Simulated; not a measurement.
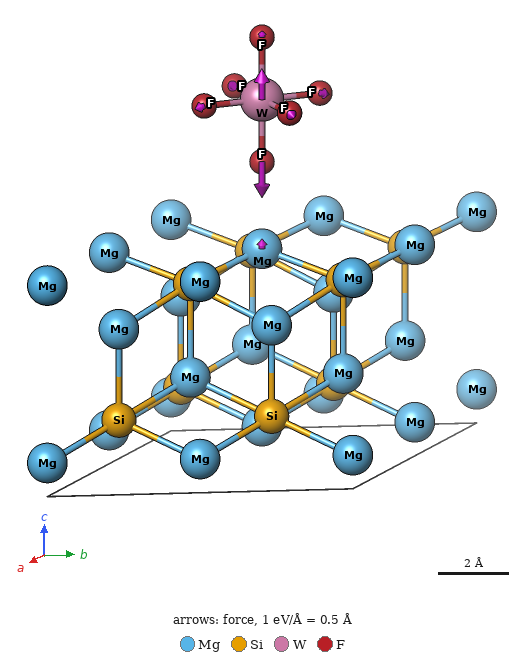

Starting geometry of a slab of composition Mg$_{16}$Si$_{8}$WF$_{6}$ (cut from the Fm-3m phase) with the computed forces as purple arrows. The picture is a ball-and-stick view of the cell of the calculation, outlined in the plane, without the vacuum (origin shifted), seen slightly off an axis.

Case: 1 WF6 a cell, upright, over a top Mg site. The slab is the (1 1 1) face of Mg2Si with WF6 on it. 12 atoms are held fixed.

The calculation used an electronic-structure code, DFT PBE+D3(BJ), scalar-relativistic, plane waves, PAW. Settings: plane-wave cutoff 420 eV; k-point mesh 2 × 2 × 1; occupations gaussian; smearing width 0.05 eV; no spin polarisation; dipole correction; atoms relaxed in a fixed cell; force threshold 0.04 eV/Å; at most 100 steps.

Question: Is this structure relaxed? If not, where do the atoms go?

Answer: It isn't relaxed: the largest force vector, on an F atom, is 2.18 eV/Å. The final displacements have little in common with the starting forces (cosine between the two patterns 0.22). The largest move is that of an F atom, 0.43 Å along the normal (−c). Largest moves by element: F 0.43 Å, W 0.29 Å, Mg 0.21 Å, Si 0.03 Å. The cell doesn't change. Among the contacts that change: F–Mg 2.580 → 1.937 Å, F–W 1.850 → 1.991 Å, Mg–Si 2.648 → 2.725 Å, Mg–Si 2.648 → 2.677 Å. New bonds form: F–Mg (2.58 → 1.94 Å). Bond angles that change, for instance: F–W–F 180.0° → 173.5°, Si–Mg–Si 113.8° → 109.3°, F–W–F 90.0° → 93.3°. Over 5 geometry steps the energy falls by 0.538 eV per cell of the calculation. The largest force component goes from 2.2 to 0.04 eV/Å. The run may lie on a higher electronic state than the lowest, so the end point isn't shown to be the ground-state structure.

Run time: the PBE+D3(BJ) relaxation behind this (31 atoms in its input) took 64 s of wall time on 4 threads of AMD EPYC 9R45 (Zen 5), with a peak memory of 4.8 GiB. The command was `dft run input.yaml --threads 4 --pin off --max-ram 12288MiB --backend cpu --events-out ev --progress --plain --runs-dir out`. The host was shared with other jobs. The program was a development build.
